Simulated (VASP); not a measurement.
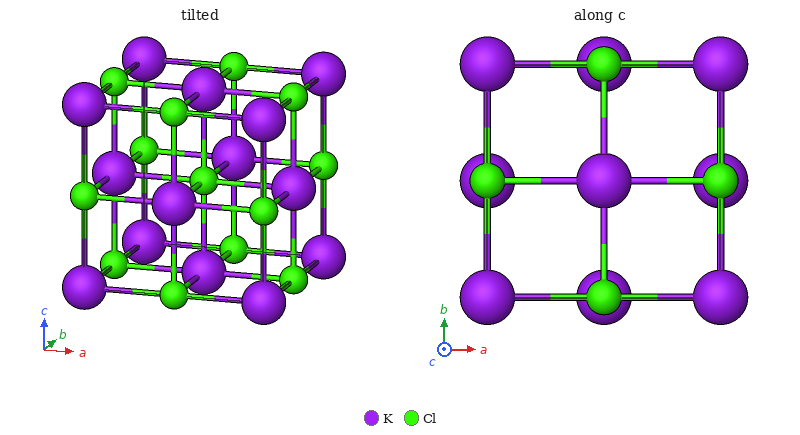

KCl, rock salt (NaCl type), space group Fm-3m (No. 225), a = 6.293 Å, b = 6.293 Å, c = 6.293 Å, α = 90.00°, β = 90.00°, γ = 90.00°. This ball-and-stick model is shown slightly off an axis and along the c axis. Lines trace the edges of the conventional unit cell. This one geometry was run with four functionals. The cell is a structure as deposited in the Crystallography Open Database.

Alike in all runs: VASP 6.6.1; cutoff 520 eV; k mesh 8 × 8 × 8 on the run's cell of 2 atoms; occupations gaussian, width 0.02 eV; no spin polarisation; no spin-orbit coupling. LDA runs use LDA potentials, the others PBE ones.

| level | pressure (GPa) | gap (eV) |
| --- | --- | --- |
| PBEsol | -0.3 | 5.02 |
| r2SCAN | 0.0 | 5.83 |
| LDA | -1.9 | 4.75 |
| PBE | ? | ? |

**Fill in the row of PBE.**

Pressure 0.8 GPa; gap 5.19 eV. That is the highest pressure of all.

**Order the levels by the equilibrium volume that these pressures point to, smallest first.**

LDA (-1.9 GPa), PBEsol (-0.3 GPa), r2SCAN (0.0 GPa), PBE (0.8 GPa). A higher pressure at one volume points to a larger equilibrium volume, as long as the bulk moduli are alike; rows a few tenths of a GPa apart can't be told apart.

Gaps are the least found on the k-mesh or band path.

Caveat: rows whose functional differs from that of their potentials carry a shift in pressure and volume, which can reorder them.

Wall time of the runs with 2 atoms in the input: LDA band structure, 46 s; PBE band structure, 50 s; PBEsol band structure, 63 s; r2SCAN band structure, 2.8 min. They ran on one MPI rank of Intel Xeon 6975P-C (Granite Rapids). Launch command: `mpirun -np 1 vasp_std > vasp.out`. This isn't a like-for-like benchmark. The hosts were shared with other jobs, which can slow a run.
